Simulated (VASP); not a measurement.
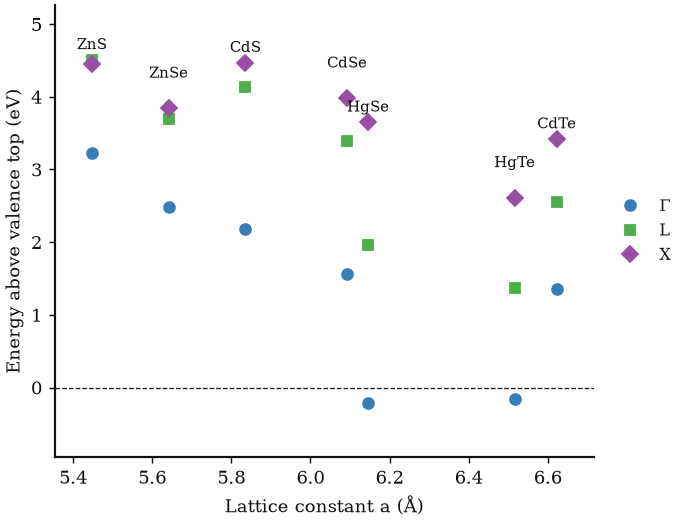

Lowest conduction level at each named k point, counted from the valence-band top at Γ, for seven zincblende crystals against the lattice constant, each in its database cell. A negative value at Γ means that the s-like level, then filled, lies under the p-like triplet: the bands are inverted and there is no gap. All by VASP with HSE06, without spin-orbit coupling, no moments; potentials: VASP PAW PBE potentials, release 64 (Zn, S) (ZnS); VASP PAW PBE potentials, release 64 (Zn, Se) (ZnSe); VASP PAW PBE potentials, release 64 (Cd, S) (CdS); VASP PAW PBE potentials, release 64 (Cd, Se) (CdSe); VASP PAW PBE potentials, release 64 (Hg, Se) (HgSe); VASP PAW PBE potentials, release 64 (Hg, Te) (HgTe); VASP PAW PBE potentials, release 64 (Cd, Te) (CdTe).

Question: Does the value at Γ follow the lattice constant?

Answer: Loosely: it tends to fall by about 2.3 eV per Å (correlation −0.77). More than one element changes from compound to compound, so size isn't the only cause. The lowest value is −0.21 eV (HgSe) and the highest 3.23 eV (ZnS).

Question: With the valence top at Γ, which of these have their lowest conduction level there too?

Answer: ZnS, ZnSe, CdS, CdSe and CdTe (direct among these points). HgSe and HgTe are inverted, with no gap.

```csv
compound,a (Å),k mesh,Γ (eV),L (eV),X (eV)
ZnS,5.447,8×8×8,3.23,4.51,4.45
ZnSe,5.641,8×8×8,2.48,3.69,3.84
CdS,5.835,8×8×8,2.18,4.13,4.47
CdSe,6.092,6×6×6,1.56,3.40,3.98
HgSe,6.146,6×6×6,−0.21,1.96,3.65
HgTe,6.516,6×6×6,−0.16,1.37,2.61
CdTe,6.622,6×6×6,1.35,2.55,3.42
```

The PAW data sets were made with another functional. Spin-orbit coupling is left out, which matters for Hg, Te and Se. ZnS, ZnSe, HgSe and HgTe: the cell was derived from a database entry in an earlier step, so it needn't be the measured one. The usual form of CdS is wurtzite, though both occur. The usual form of CdSe is wurtzite, though both occur. The cell was derived from a database entry in an earlier step, so it needn't be the measured one. CdTe: the cell was relaxed beforehand with PBE. The cells aren't all at rest for this functional, so they lie at different pressures.

Time and hardware: 7 timed runs behind this (HSE06 band structure; inputs of 2 atoms) took 8.3 to 42 min of wall time each (median 11 min), on 2 to 8 MPI ranks of various AMD EPYC and Intel Xeon processors. Launch command of the longest: `mpirun -np 4 vasp_std > vasp.out`. The hosts were shared with other jobs.
